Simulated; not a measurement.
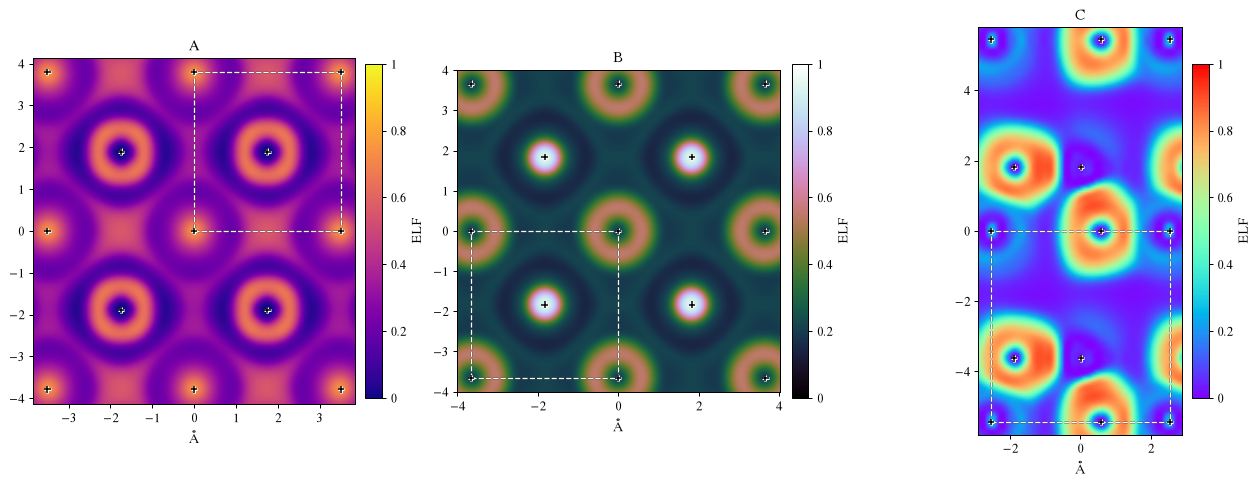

The electron localisation function of 3 systems, each on a plane through atoms (crosses mark nuclei in the plane).

The calculation used an electronic-structure code, Kohn-Sham DFT of a periodic cell, r2SCAN, built-in PAW.

System 1: TiNi, the (110) plane of the conventional cell. Space group P4/mmm; a structure from a database of computed crystals, not necessarily the ambient phase; computed pressure about 8 GPa in this cell; spin-polarised.

System 2: Cu3Pd, the (100) plane of the conventional cell. Space group Pm-3m.

```xyz
4
Lattice="3.6652 0.0000 0.0000 0.0000 3.6652 0.0000 0.0000 0.0000 3.6652" Properties=species:S:1:pos:R:3 pbc="T T T"
Pd    0.0000    0.0000    0.0000
Cu    1.8326    1.8326    0.0000
Cu    1.8326    0.0000    1.8326
Cu    0.0000    1.8326    1.8326
```

System 3: AlGaN2, the (110) plane of the conventional cell. Space group P3m1; a structure from a database of computed crystals, not necessarily the ambient phase.

```xyz
4
Lattice="3.1453 0.0000 0.0000 -1.5726 2.7239 0.0000 0.0000 0.0000 5.0969" Properties=species:S:1:pos:R:3 pbc="T T T"
Ga    1.5727    0.9080    2.5340
Al    0.0000    0.0000    5.0931
N     0.0000    0.0000    3.2017
N     1.5727    0.9080    0.5698
```

**Which map belongs to which system?**

Panel A is system 1, TiNi: the plane holds Ni and Ti. Ti–Ni (2.58 Å): the ELF is about 0.25 at the midpoint: no localised pair shows between them. Panel B is system 2, Cu3Pd: the plane holds Pd and Cu. Cu–Pd (2.59 Å): the ELF is about 0.20 at the midpoint; no localised pair shows between them. Panel C is system 3, AlGaN2: the plane holds Ga, Al and N. Al–N (1.89 Å): the ELF peaks at about 0.90 in the valence shell of N, 0.7 Å from its nucleus, and is about 0.90 at the midpoint.

Cost: 3 timed runs behind this (r2SCAN single point; inputs of 2 to 4 atoms) took 6.3 to 35 s of wall time each, on one thread of Intel Xeon at 2.3 GHz. Launch command: `dft run input.yaml --threads 1 --pin off --max-ram 3584MiB --backend cpu --events-out ev --progress --plain --runs-dir out`. The hosts were shared, and the program was a development build.
